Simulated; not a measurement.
**Run report: Pb8F15 (charge +1), single-point calculation (part 1 of 2)**

System: Pb8F15 (defect cell, 23 atoms in the cell, total charge +1).
Method: DFT PBEsol, scalar-relativistic, plane waves, PAW, no spin polarisation.

The structure derives from an entry of the Crystallography Open Database. It belongs to a series of runs on one base structure; here: half-way along the straight path, unrelaxed. Figures and captions count atoms from 1; the log counts them from 0 in places.

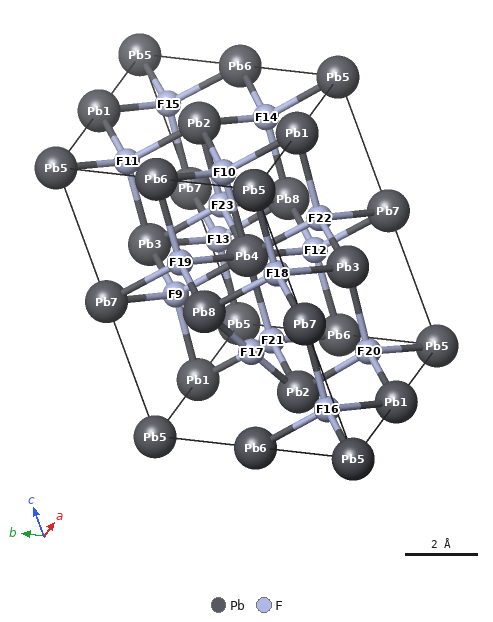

*The input geometry (ball-and-stick view of the cell of the calculation, seen at an oblique angle; atoms are numbered from 1 in the order of the input).*

Near neighbours in the crystal (not all of them lie inside the picture): Pb has 8 F at 2.57 to 2.60 Å; Pb has 7 F at 2.15 to 2.57 Å; F has 4 Pb at 2.48 to 2.60 Å; F has 2 Pb at 2.15 Å.

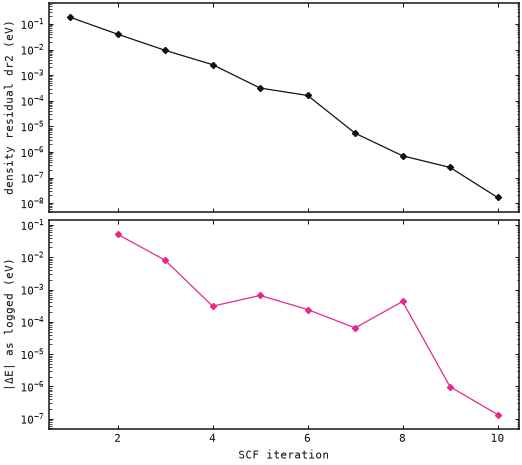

*Convergence of the self-consistent field: density residual dr2 and size of the energy change against the SCF iteration.*

The residual falls at every step.

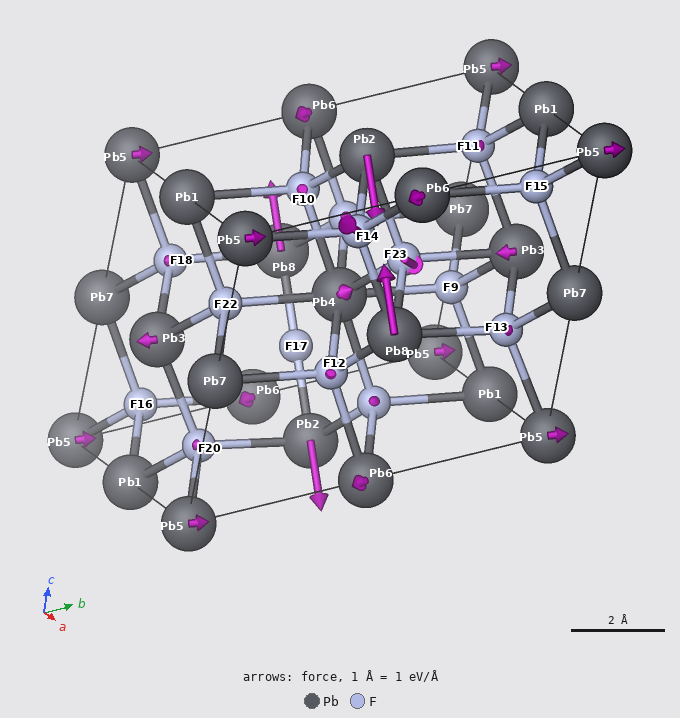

*Forces on the atoms as pink arrows (ball-and-stick view of the cell of the calculation, seen slightly off an axis; atoms are numbered from 1 in the order of the input); the smallest are left out.*

The largest act on Pb2, Pb8 (1.61 eV/Å); F14, F23 (1.01 eV/Å). The geometry is not a stationary point of this energy.

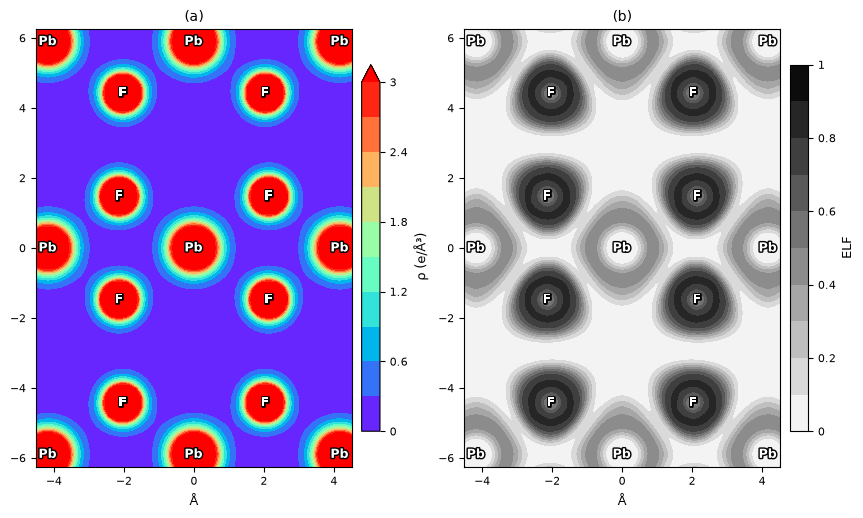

*(a) valence charge density (pseudo); (b) electron localisation function on the (101̄) plane of the calculation cell.*

The plane passes through Pb and F nuclei. Away from the nuclei the density in this plane falls to 0.004 e/Å³ at its lowest. In a PAW calculation such maps are meaningful between the atoms, not at the nuclei.

The input and output of the run follow.

Input file
```yaml
crystal:
  lattice:
    - [0.0, -5.8988066294, -5.8988066294]
    - [-5.8988066294, -5.8988066294, 0.0]
    - [-5.8988066294, 0.0, -5.8988066294]
  atoms:
    - { symbol: Pb, position: [0.5004982055, 1.5e-09, -0.0004982085] }
    - { symbol: Pb, position: [0.5075325097, 0.4999999994, -0.0075325084] }
    - { symbol: Pb, position: [0.5020076795, -0.0055248284, 0.5020076795] }
    - { symbol: Pb, position: [0.5020076795, 0.5015094694, 0.5020076795] }
    - { symbol: Pb, position: [0.9979923214, 0.0055248317, -0.0020076786] }
    - { symbol: Pb, position: [0.9979923214, 0.4984905255, -0.0020076786] }
    - { symbol: Pb, position: [0.9995017915, 1.5e-09, 0.5004982055] }
    - { symbol: Pb, position: [0.9924674916, 0.4999999994, 0.5075325097] }
    - { symbol: F, position: [0.3784590865, 0.8715409135, 0.3784590865] }
    - { symbol: F, position: [0.3755798234, 0.3813383495, 0.8744201766] }
    - { symbol: F, position: [0.3755798234, 0.8686616505, 0.8744201766] }
    - { symbol: F, position: [0.8744201766, 0.3813383495, 0.3755798234] }
    - { symbol: F, position: [0.8744201766, 0.8686616505, 0.3755798234] }
    - { symbol: F, position: [0.8715409135, 0.3784590865, 0.8715409135] }
    - { symbol: F, position: [0.877879263, 0.872120737, 0.877879263] }
    - { symbol: F, position: [0.1215409088, 0.1284590912, 0.1215409088] }
    - { symbol: F, position: [0.2500000073, 0.4999999927, 0.2500000073] }
    - { symbol: F, position: [0.1244201792, 0.1313383615, 0.6255798208] }
    - { symbol: F, position: [0.1244201792, 0.6186616385, 0.6255798208] }
    - { symbol: F, position: [0.6255798208, 0.1313383615, 0.1244201792] }
    - { symbol: F, position: [0.6255798208, 0.6186616385, 0.1244201792] }
    - { symbol: F, position: [0.6221207296, 0.1278792704, 0.6221207296] }
    - { symbol: F, position: [0.6284590912, 0.6215409088, 0.6284590912] }
total_charge: 1
basis:
  ecutwfc: 420
kpoints:
  mp_grid: { grid: [4, 4, 4] }
hamiltonian:
  xc: pbesol
scf:
  occupations: { method: gaussian, width: 0.05 }
output:
  forces: true
  stress: true
  eigenvalues: true
  write_density: true
  write_potential: true
  elf: true
  volumetric_format: npy
```

Launch command:
```bash
dft run input.yaml --threads 4 --pin off --max-ram 9216MiB --backend cpu --events-out ev --progress --plain --runs-dir out
```

The program's output
```
Engine: dft, aarch64-unknown-linux-gnu
Pseudopotentials: kind: paw
Pseudopotential: Pb, paw, valence charge 14, recommended cutoff 420 eV (normal), Pb.paw
Pseudopotential: F, paw, valence charge 7, recommended cutoff 420 eV (normal), F.paw
Functional definition: PBEsol
  exchange = pbesol_x
  correlation = pbesol_c
Crystal: 23 atoms, lattice volume = 410.509 Å³
Basis set: ecut = 420 eV, 7991 PW (Γ), exchange–correlation on 120×120×120 points (8 copies of the dense FFT grid, shifted against one another)
Bands: 131, of which v1, the nominal top of the filled ones, is band 108 counted from 1 (107 counted from 0)
Symmetry: 8 space group operations
Space group: Immm (ITA 71), of the structure as read, at distance tolerance 7.4e-5 Å
k-points: 18 of 64
Non-local potential: Pb, projectors of the file, l = 0: 2, l = 1: 2, l = 2: 2, l = 3: 2
Non-local potential: F, projectors of the file, l = 0: 2, l = 1: 2, l = 2: 1
PAW form: soft (Blöchl's): semilocal exchange-correlation on the pseudo side does not see the compensation charge
PAW frozen core: Pb, regenerated for the run's functional, and the local potential with it (the file was generated under x = pbe(κ = 0.804, μ = 0.2195149727645171), c = pbe(β = 0.06672455060314922))
PAW frozen core: F, regenerated for the run's functional, and the local potential with it (the file was generated under x = pbe(κ = 0.804, μ = 0.2195149727645171), c = pbe(β = 0.06672455060314922))
PAW one-centre angular grid: Pb, 590 points (default); XC on 64 Gauss nodes
PAW one-centre angular grid: F, 110 points (default); XC on 64 Gauss nodes
Initial density: superposition of atomic densities (neutral atoms scaled as one to the charged cell's electrons: chi_scale 0, normalization atom), corrected by the library's trained network
Initial wavefunctions: pseudopotential atomic-orbital guess
Functional: x = pbesol(κ = 0.804, μ = 0.12345679012345678), c = pbesol(β = 0.046)
SCF iter   1: F=—  HF=-106063.143727 eV  |F-HF|=—  |Δ(HF+E_count)|=         —  Δρ=6.00e-3  dr2=1.82e-1  ethr=1.77e-3  ⟨swp⟩=6.0  Hψ=9639  notcnv=0  defer=20
preconditioner: auto → Resta (q_TF=auto, 2.451 Å⁻¹)  ε∞=3.8  [insulator: Δε(μ)=2.889 eV  Ē_g=15.992 eV  σ=0.050 eV  W_gap=1.00  n_scr=112 (ndim 8)  ℏωp=26.9 eV  f_vac=0.133  D(μ)=0.00/eV (n_scr^D=0)  ε∞_Penn≈3.8]
SCF iter   2: F=—  HF=-106063.092582 eV  |F-HF|=—  |Δ(HF+E_count)|=   5.11e-2  Δρ=2.34e-3  dr2=3.97e-2  ethr=8.44e-5  ⟨swp⟩=2.0  Hψ=4521  notcnv=0  defer=283
SCF iter   3: F=—  HF=-106063.084550 eV  |F-HF|=—  |Δ(HF+E_count)|=   8.03e-3  Δρ=1.41e-3  dr2=9.30e-3  ethr=1.84e-5  ⟨swp⟩=2.0  Hψ=3885  notcnv=0  defer=283
SCF iter   4: F=—  HF=-106063.084855 eV  |F-HF|=—  |Δ(HF+E_count)|=   3.05e-4  Δρ=7.32e-4  dr2=2.56e-3  ethr=4.31e-6  ⟨swp⟩=2.2  Hψ=3992  notcnv=0  defer=283
SCF iter   5: F=—  HF=-106063.085510 eV  |F-HF|=—  |Δ(HF+E_count)|=   6.55e-4  Δρ=2.58e-4  dr2=3.13e-4  ethr=1.18e-6  ⟨swp⟩=2.0  Hψ=3943  notcnv=0  defer=283
SCF iter   6: F=—  HF=-106063.085751 eV  |F-HF|=—  |Δ(HF+E_count)|=   2.40e-4  Δρ=2.31e-4  dr2=1.61e-4  ethr=1.45e-7  ⟨swp⟩=2.0  Hψ=4017  notcnv=0  defer=283
SCF iter   7: F=—  HF=-106063.085815 eV  |F-HF|=—  |Δ(HF+E_count)|=   6.47e-5  Δρ=3.64e-5  dr2=5.39e-6  ethr=7.43e-8  ⟨swp⟩=2.0  Hψ=3958  notcnv=0  defer=283
SCF iter   8: F=—  HF=-106063.086241 eV  |F-HF|=—  |Δ(HF+E_count)|=   4.26e-4  Δρ=1.39e-5  dr2=7.07e-7  ethr=2.50e-9  ⟨swp⟩=2.0  Hψ=4132  notcnv=0  defer=285
SCF iter   9: F=—  HF=-106063.086242 eV  |F-HF|=—  |Δ(HF+E_count)|=   9.78e-7  Δρ=9.23e-6  dr2=2.48e-7  ethr=3.27e-10  ⟨swp⟩=2.2  Hψ=4035  notcnv=0  defer=285
SCF iter  10: F=-106063.086243 eV  HF=-106063.086243 eV  |F-HF|=3.72e-8  |Δ(HF+E_count)|=   1.35e-7  Δρ=1.65e-6  dr2=1.67e-8  ethr=4.63e-11  ⟨swp⟩=15.5  Hψ=20543  notcnv=0
SCF 1 converged in 10 iterations: F = -106063.086243 eV  dr2 = 1.67e-8
  greatest PAW one-centre occupation: 0.985 electrons in one spin orbital (limit 2), on the Pb atom at site 7 (counted from 0), in its partial waves of l = 2
SCF converged after 10 iterations
Free energy (F): -106063.086243 eV
Harris-Foulkes:  -106063.086243 eV  (|F-HF|=3.72e-8)
Internal energy: -106063.086243 eV  (E = F + TS)
E sigma→0 (E₀):  -106063.086243 eV
Fermi energy:    7.224567 eV
--- Per-component energies (eV) ---
  E_band       = -996.656142
  E_kinetic    = 5364.987806
  E_local      = -17886.718688  (includes V_loc(G=0)·N_el)
  E_nonlocal   = 3922.943715
  E_hartree    = 6893.366461
  E_xc         = -2929.921906
  E_vxc        = -2577.745894  (∫ρ·V_xc dr)
  E_paw        = -84912.407301  (= ΣΔE_a)
  E_vpaw       = -3606.889209  (= ΣTr[D̂ρ^β])
  E_aug_tail   = 0.030414  (compensation charges beyond the density's cutoff)
  E_ewald      = -16516.500316
  E_core_change = 1.133572  (= ΣΔE_core)
  E_smearing   = -0.000000  (= −TS)
  E_closure    = -0.000000  (closes the sum)
  E_deformation_potential = 12.800460  (in the stress; not in F)
  Σ components = -106063.086243   (vs F -106063.086243, Δ=0.00e0)
```

Timing: the PBEsol single point behind this (23 atoms in its input) took 24 s of wall time on 4 threads of Arm Neoverse V2, with a peak memory of 1.7 GiB. The host was shared with other jobs. The program was a development build.
